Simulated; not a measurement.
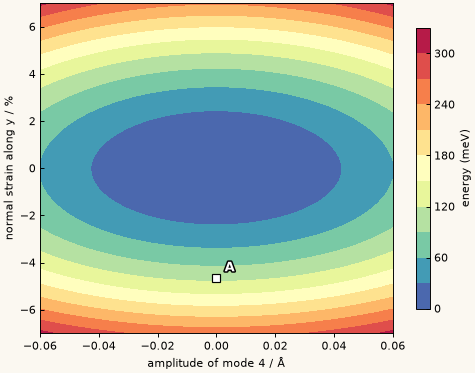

SiC (F-43m, No. 216; 4 atoms in the cell). 
- The energy is mapped over a normal mode and a strain (zone-centre modes of the 4-atom cell of this scan, which folds in the wave vector (0, 1/2, 1/2) of the primitive cell).
- Coordinates scanned: (1) amplitude of mode 4 (365 cm⁻¹), largest displacement in the unstrained cell; (2) normal strain along y.
- Nothing is relaxed (the pattern is fixed in fractional coordinates).
- The scan uses an 11 × 7 grid; 42 points were computed and 35 follow by symmetry.
- Points are written as (first, second).
- Energies are in meV per cell, from the lowest grid point.
- All numbers below come from an electronic-structure code, DFT LDA, scalar-relativistic, plane waves, PAW. Settings: cutoff 520 eV, k-mesh 10×10×6 in the order of the run's cell vectors, gaussian smearing 0.05 eV, no spin polarisation.

In the figure: filled contours, the point A. Between grid points the surface is interpolated.

Is A at rest? If not, where is it pushed?

Answer. A, at (0.000 Å, −4.67 %), is not a stationary point. The computed force is nearly zero along the first coordinate and 49 meV for each 1 % towards larger values of normal strain along y.

PAW datasets: the set soft_1.

Time and hardware: the run behind this (4 atoms in its input) took 1.9 min of wall time on one thread of AMD EPYC 9R45 (Zen 5). The command was `dft run input.yaml --threads 1 --pin off --max-ram 2048MiB --backend cpu --events-out ev --progress --plain --runs-dir out`. The host was shared with other jobs. The program was a development build.
